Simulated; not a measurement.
## Single-point calculation of C

The run: single-point calculation of C (slab, 6 atoms in the cell). Method and program: DFT PBE+D3(BJ), scalar-relativistic, plane waves, PAW, no spin polarisation.

The structure derives from an entry of the Crystallography Open Database. It belongs to a series of runs on one base structure; here: the film alone at its places in the stack.

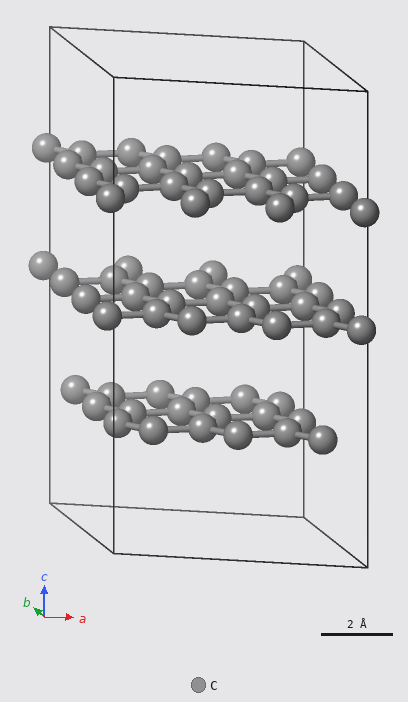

The input geometry (ball-and-stick view of the 3 × 3 repeat of the cell, with the vacuum cut short, seen slightly off an axis). An atom can appear more than once, as a periodic image. Near neighbours in the periodic cell (some may lie outside the picture): C has 3 C at 1.44 Å.

### Results in brief

| quantity | value |
| --- | --- |
| outcome | converged |
| electrons treated | 24 |
| free energy | −1506.2941 eV |
| vacuum level above the Fermi level, top face | 4.40 eV |
| vacuum level above the Fermi level, bottom face | 4.40 eV |
| Fermi energy | −0.688 eV |
| gap on the k-point mesh | 0.02 eV |
| work function (upper face) | 4.40 eV |
| largest force (length of the vector) | 0.028 eV/Å |
| hardware | 2 threads of Arm Neoverse V2, 24 GiB of memory available, shared host |
| wall time | 3.7 s (CPU time 7.3 s) |
| peak memory | 0.39 GiB |

### Input file
```yaml
crystal:
  lattice:
    - [2.5011862227, 0.0, 0.0]
    - [-1.2505931114, 2.1660908085, 0.0]
    - [0.0, 0.0, 30.0373475992]
  atoms:
    - { symbol: C, position: [0.2035733332, 0.6017866666, 0.5941408906] }
    - { symbol: C, position: [0.5369031701, 0.268451585, 0.5942199284] }
    - { symbol: C, position: [0.581556875, 0.2907784375, 0.7066195343] }
    - { symbol: C, position: [0.9148875893, 0.9574437946, 0.7066897611] }
    - { symbol: C, position: [0.9584954698, 0.9792477349, 0.8199441623] }
    - { symbol: C, position: [0.2918368527, 0.6459184264, 0.8199612775] }
basis:
  ecutwfc: 420
kpoints:
  mp_grid: { grid: [12, 12, 1] }
hamiltonian:
  xc: pbe
  dispersion: d3bj
scf:
  occupations: { method: gaussian, width: 0.05 }
output:
  forces: true
  stress: true
  eigenvalues: true
efield:
  axis: 3
  dipole_correction: true
  ramp_width: 0.04
```

Launched with:
```bash
dft run input.yaml --threads 2 --pin off --max-ram 5120MiB --backend cpu --events-out ev --progress --plain --runs-dir out
```

### The program's output
```
Engine: dft, aarch64-unknown-linux-gnu
Pseudopotentials: kind: paw
Pseudopotential: C, paw, valence charge 4, recommended cutoff 420 eV (normal), C.paw
Functional definition: PBE
  parameter kappa = 0.804
  parameter beta = 0.06672455060314922
  exchange = pbe_x(kappa = kappa, mu = beta*pi^2/3)
  correlation = pbe_c(beta = beta)
Crystal: 6 atoms, lattice volume = 162.736 Å³
Basis set: ecut = 420 eV, 3167 PW (Γ), exchange–correlation on 36×36×432 points (8 copies of the dense FFT grid, shifted against one another)
Bands: 18, of which v1, the nominal top of the filled ones, is band 12 counted from 1 (11 counted from 0)
Symmetry: 2 space group operations
Space group: Cm (ITA 8), of the structure as read, at distance tolerance 5.5e-5 Å
k-points: 43 of 144 (time reversal used)
Non-local potential: C, projectors of the file, l = 0: 2, l = 1: 2, l = 2: 1
PAW form: soft (Blöchl's): semilocal exchange-correlation on the pseudo side does not see the compensation charge
PAW one-centre angular grid: C, 110 points (default); XC on 64 Gauss nodes
Initial density: superposition of atomic densities (neutral atoms: chi_scale 0, normalization atom), corrected by the library's trained network
Initial wavefunctions: pseudopotential atomic-orbital guess
Functional: x = pbe(κ = 0.804, μ = 0.2195149727645171), c = pbe(β = 0.06672455060314922)
SCF iter   1: F=—  HF=-1506.293299 eV  |F-HF|=—  |Δ(HF+E_count)|=         —  Δρ=1.95e-3  dr2=6.53e-3  ethr=1.77e-3  p=-0.000 e·Å  D=-1.95e-4 V/Å  ΔV_dip=0.01 eV  dr2_dipole=1.81e-4  V_vac-E_F(+/−)=4.63/4.62 eV  ⟨swp⟩=7.3  Hψ=4825  notcnv=0
efield: sawtooth ramp at fractional position 0.1871 (placed from the atoms, in the widest stretch of the axis that holds none; the zero of the levels goes with the place), width 0.0400; the density the first Hamiltonian is built on has a dipole p = -0.000 e·Å; the dipole correction subtracts the counter field D = -1.95e-4 V/Å, which shifts the + side's vacuum level by +0.01 eV against the − side's; the planar-averaged density in the ramp window peaks in size at 1.1e-6 e/Å³
preconditioner: auto → LDOS  [metal: Δε(μ)=0.022 eV  Ē_g=14.759 eV  σ=0.050 eV  W_gap=0.24  n_scr=18 (ndim 8)  ℏωp=14.3 eV  f_vac=0.649  D(μ)=0.60/eV (n_scr^D=6)  β→1.0]
SCF iter   2: F=—  HF=-1506.294174 eV  |F-HF|=—  |Δ(HF+E_count)|=   8.75e-4  Δρ=5.34e-4  dr2=1.17e-3  ethr=2.72e-5  p=0.000 e·Å  D=1.68e-4 V/Å  ΔV_dip=-0.01 eV  dr2_dipole=7.17e-6  V_vac-E_F(+/−)=4.36/4.36 eV  ⟨swp⟩=3.2  Hψ=1920  notcnv=0  defer=46
SCF iter   3: F=—  HF=-1506.294221 eV  |F-HF|=—  |Δ(HF+E_count)|=   4.66e-5  Δρ=2.76e-4  dr2=6.37e-4  ethr=4.89e-6  p=0.000 e·Å  D=6.31e-5 V/Å  ΔV_dip=-0.00 eV  dr2_dipole=2.99e-6  V_vac-E_F(+/−)=4.41/4.42 eV  ⟨swp⟩=2.5  Hψ=1384  notcnv=0  defer=46
SCF iter   4: F=—  HF=-1506.294116 eV  |F-HF|=—  |Δ(HF+E_count)|=   1.05e-4  Δρ=1.05e-4  dr2=3.75e-5  ethr=2.65e-6  p=0.000 e·Å  D=7.63e-5 V/Å  ΔV_dip=-0.00 eV  dr2_dipole=1.68e-7  V_vac-E_F(+/−)=4.40/4.41 eV  ⟨swp⟩=2.0  Hψ=957  notcnv=0  defer=46
SCF iter   5: F=—  HF=-1506.294131 eV  |F-HF|=—  |Δ(HF+E_count)|=   1.54e-5  Δρ=3.73e-5  dr2=2.64e-6  ethr=1.56e-7  p=0.000 e·Å  D=7.90e-5 V/Å  ΔV_dip=-0.00 eV  dr2_dipole=7.50e-9  V_vac-E_F(+/−)=4.40/4.40 eV  ⟨swp⟩=2.2  Hψ=1228  notcnv=0  defer=44
SCF iter   6: F=-1506.294133 eV  HF=-1506.294133 eV  |F-HF|=5.68e-7  |Δ(HF+E_count)|=   1.26e-6  Δρ=7.95e-6  dr2=7.81e-8  ethr=4.17e-10  p=0.000 e·Å  D=8.59e-5 V/Å  ΔV_dip=-0.00 eV  dr2_dipole=1.29e-9  V_vac-E_F(+/−)=4.40/4.40 eV  ⟨swp⟩=13.1  Hψ=5151  notcnv=0
SCF 1 converged in 6 iterations: F = -1506.294133 eV  dr2 = 7.81e-8
  greatest PAW one-centre occupation: 0.663 electrons in one spin orbital (limit 2), on the C atom at site 1 (counted from 0), in its partial waves of l = 0
```

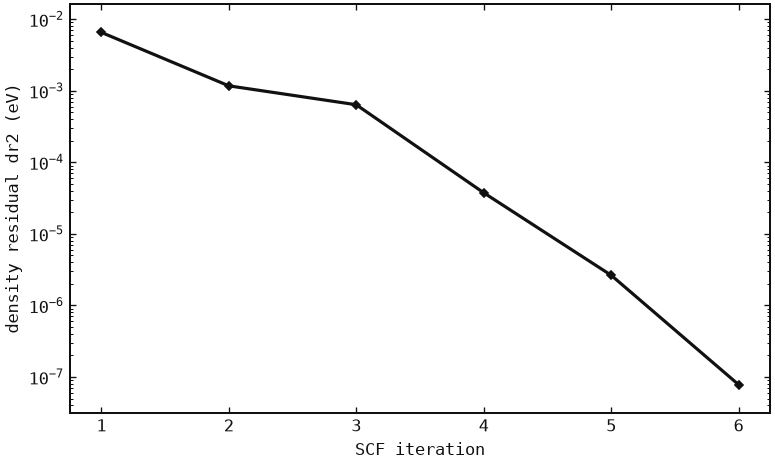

Convergence of the self-consistent field: density residual dr2 against the SCF iteration. The residual falls at every step.

```
SCF converged after 6 iterations
Free energy (F): -1506.294133 eV
Harris-Foulkes:  -1506.294133 eV  (|F-HF|=5.68e-7)
Internal energy: -1506.293368 eV  (E = F + TS)
E sigma→0 (E₀):  -1506.293750 eV
Entropy (-TS):   -0.000766 eV (-0.128 meV/atom)
Fermi energy:    -0.688192 eV
Dipole field:    D = 0.000032 V/Å  (p = 0.000029 e·Å, saw-weighted, corrected)
Work function:   Φ+ = 4.3971 eV   Φ− = 4.3981 eV
Levels:          The Fermi level and band energies are counted from a zero that moves with the ramp; work functions are not
--- Per-component energies (eV) ---
  E_band       = -231.909759
  E_kinetic    = 537.839261
  E_local      = -23001.200928  (includes V_loc(G=0)·N_el)
  E_nonlocal   = 161.968847
  E_hartree    = 11231.657665
  E_xc         = -285.950176
  E_vxc        = -353.908130  (∫ρ·V_xc dr)
  E_paw        = -595.323881  (= ΣΔE_a)
  E_vpaw       = -39.917678  (= ΣTr[D̂ρ^β])
  E_aug_tail   = 0.000041  (compensation charges beyond the density's cutoff)
  E_efield     = 0.000000  (sawtooth field / dipole correction)
  E_vefield    = 0.000003  (∫n·V_field dr)
  E_ewald      = 10445.490018
  E_disp       = -0.774215  (pairwise vdW)
  E_smearing   = -0.000766  (= −TS)
  E_closure    = -0.000000  (closes the sum)
  Σ components = -1506.294133   (vs F -1506.294133, Δ=0.00e0)
--- Forces (eV/Å), atoms counted from 1 ---
  atom   1  C      0.00010452     0.00006035     0.02584875
  atom   2  C      0.00301613     0.00174136    -0.02756917
  atom   3  C     -0.00011502    -0.00006640     0.01329435
  atom   4  C     -0.00013631    -0.00007870    -0.00571035
  atom   5  C     -0.00210231    -0.00121377    -0.00668376
  atom   6  C     -0.00076543    -0.00044192     0.00082512
  max |Σ_I F_I| component: 4.95e-6 eV/Å
--- Stress (GPa, compression-positive) ---
       -5.860159       0.006708      -0.019993
        0.006708      -5.867904      -0.011543
       -0.019993      -0.011543      -0.016832
  P = ⅓ Tr σ = -3.9150 GPa (-39.150 kbar)
--- Band table (eV; the first three rows and the last of 43) ---
  k-point 0: bands = ["-19.9584", "-19.8592", "-19.7585", "-8.6529", "-8.0257", "-7.3256", "-3.7383", "-3.7358", "-3.7323", "-3.7321", "-3.7260", "-3.7230", "2.9412", "3.1067", "3.7747", "4.2346", "4.5309", "5.3332"]
  k-point 1: bands = ["-19.7976", "-19.6994", "-19.5996", "-8.4598", "-7.8365", "-7.1412", "-4.3840", "-4.3742", "-4.3617", "-4.0644", "-4.0561", "-4.0447", "3.1556", "3.3231", "3.9962", "4.4552", "4.7412", "5.5396"]
  k-point 2: bands = ["-19.3170", "-19.2217", "-19.1249", "-7.8852", "-7.2740", "-6.5947", "-6.0043", "-5.9837", "-5.9608", "-4.8290", "-4.8168", "-4.8017", "3.7978", "3.9711", "4.6604", "5.1167", "5.3692", "6.1562"]
  k-point 42: bands = ["-14.8381", "-14.8110", "-14.7814", "-13.6717", "-13.6481", "-13.6293", "-7.0035", "-6.9859", "-6.9657", "-3.1715", "-3.0033", "-2.8020", "0.8330", "1.0570", "1.1647", "6.1543", "6.2838", "6.4129"]
```

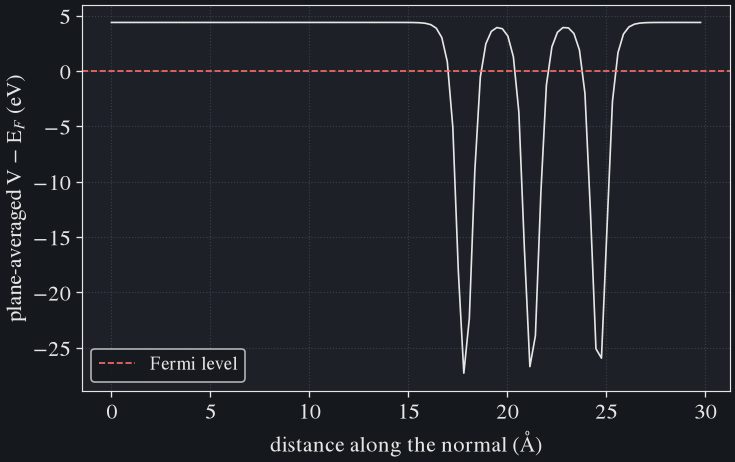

Plane average of the electrostatic potential energy of an electron across the cell, from the Fermi level. The vacuum level lies 4.40 eV above the Fermi level.

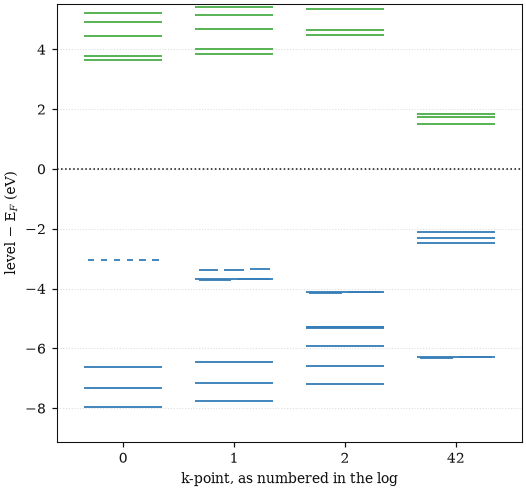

Kohn–Sham levels near the Fermi level (dotted) at the few k-points that the log prints; levels within 0.02 eV of each other stand side by side. Among these points the highest filled and lowest empty levels are 3.64 eV apart; the gap on the full mesh, 0.02 eV, has an edge at a point that isn't printed.
